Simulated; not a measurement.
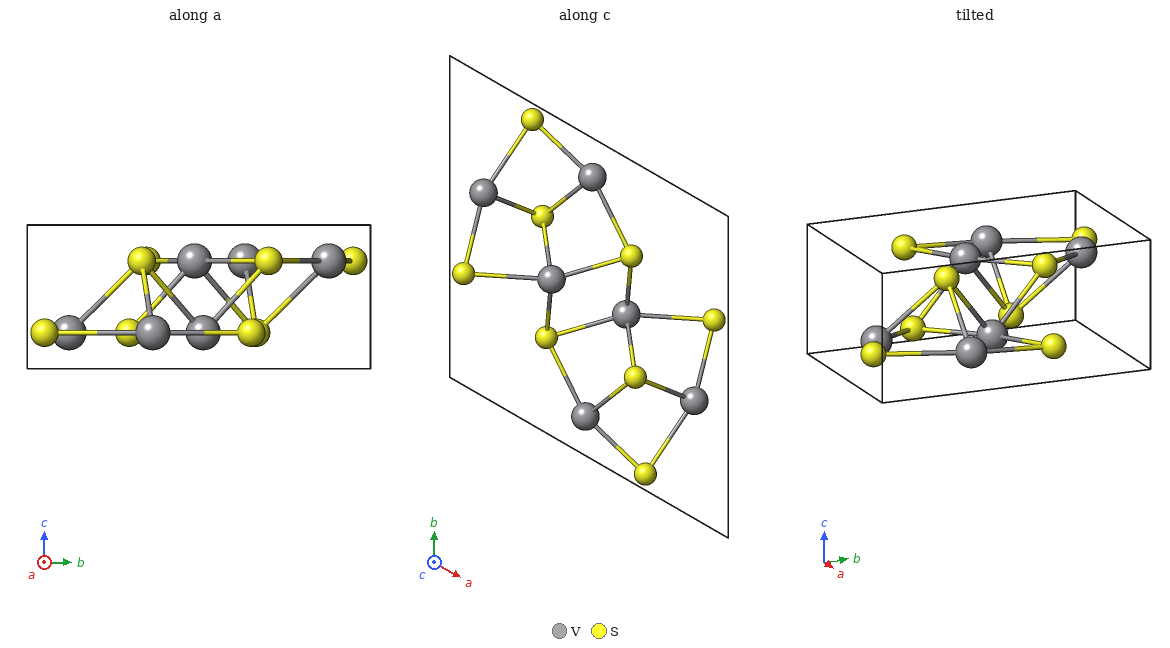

The figure gives a ball-and-stick picture of the atoms, viewed along the a axis, along the c axis and slightly off an axis. The wireframe shows the conventional unit cell. Cell: a = 9.118 Å, b = 9.118 Å, c = 3.304 Å, α = 90.00°, β = 90.00°, γ = 120.00°.

What does the picture show?

It has the composition V3S4. It belongs to space group P6_3/m (No. 176) and has a primitive hexagonal lattice. The cell comprises 2 formula units: 6 V, 8 S. Around each V lie six S in a distorted octahedral arrangement at about 2.3 to 2.5 Å. S takes two kinds of site: 6h with four V at about 2.3 to 2.5 Å; 2c with six V in a trigonal prismatic arrangement at about 2.4 Å. Some metal-metal contacts may not be counted. The bonds build a three-dimensional framework.

The structure was taken from a measured structure from the Crystallography Open Database. Earlier steps of the study may have refined or changed the cell and positions. It went into a calculation with the program.

At this level of theory the cell isn't at rest (compressed, at 17 GPa and forces up to 1.3 eV/Å), so its distances can differ from those at equilibrium, the more so the softer the solid.
